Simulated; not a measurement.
Read the following structure.

```cif
data_structure
_symmetry_space_group_name_H-M 'P m m n :1'
_symmetry_Int_Tables_number 59
_cell_length_a 3.5385
_cell_length_b 4.7528
_cell_length_c 8.3784
_cell_angle_alpha 90.000
_cell_angle_beta 90.000
_cell_angle_gamma 90.000
_cell_volume 140.91
loop_
_atom_site_label
_atom_site_type_symbol
_atom_site_symmetry_multiplicity
_atom_site_Wyckoff_symbol
_atom_site_fract_x
_atom_site_fract_y
_atom_site_fract_z
_atom_site_occupancy
Br1 Br 2 a 0.00000 0.00000 0.66532 1
Cr1 Cr 2 b 0.50000 0.00000 0.87854 1
S1 S 2 a 0.50000 0.50000 0.92932 1
```

> What does this file describe?

Its composition is CrSBr. Space group Pmmn (No. 59), lattice primitive orthorhombic. Atoms per cell: 6 (2 Cr, 2 S, 2 Br). Around each Br lie two Cr in a bent arrangement at 2.51 Å. The neighbours of Cr are four S and two Br in a distorted octahedral arrangement (2.39 to 2.41 Å to S, 2.51 Å to Br). About every S there are four Cr at 2.39 to 2.41 Å. The bonds build CrSBr layers parallel to (001).

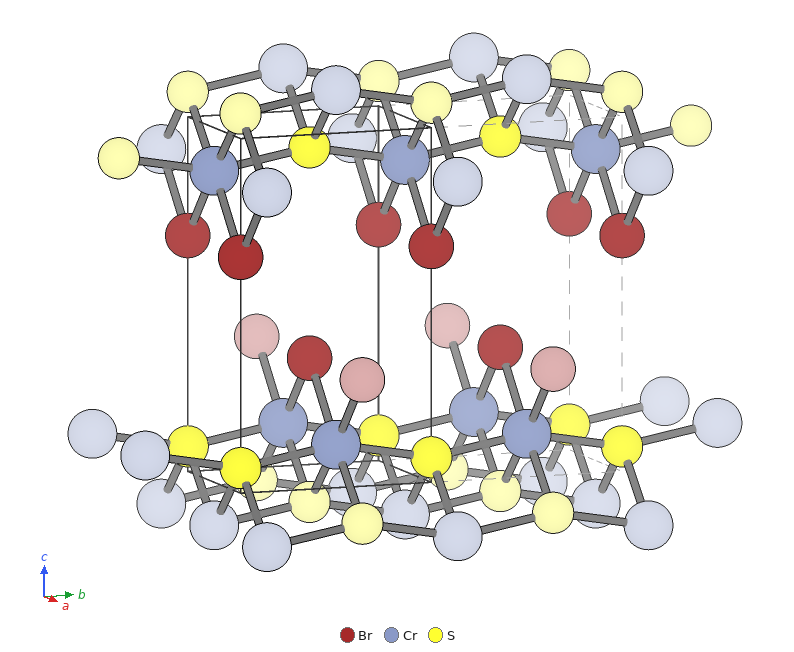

Structure drawing (ball-and-stick), viewed slightly off an axis. The picture spans 1×2×1 cells, one conventional unit cell being drawn with solid lines. Atoms of adjacent cells appear where they bond to atoms in the box, in fainter colours.

It derives from a structure listed in the Materials Project. It was relaxed at fixed volume with the program, DFT r2SCAN, scalar-relativistic, plane waves, PAW.

A run of the r2SCAN fixed-volume relaxation behind this (6 atoms in its input) took 2.4 min of wall time on 4 threads of Arm Neoverse V2, with a peak memory of 1.1 GiB. The command was `dft run input.yaml --threads 4 --pin off --max-ram 7168MiB --backend cpu --events-out ev --progress --plain --runs-dir out`. The host was shared with other jobs. The program was a development build.
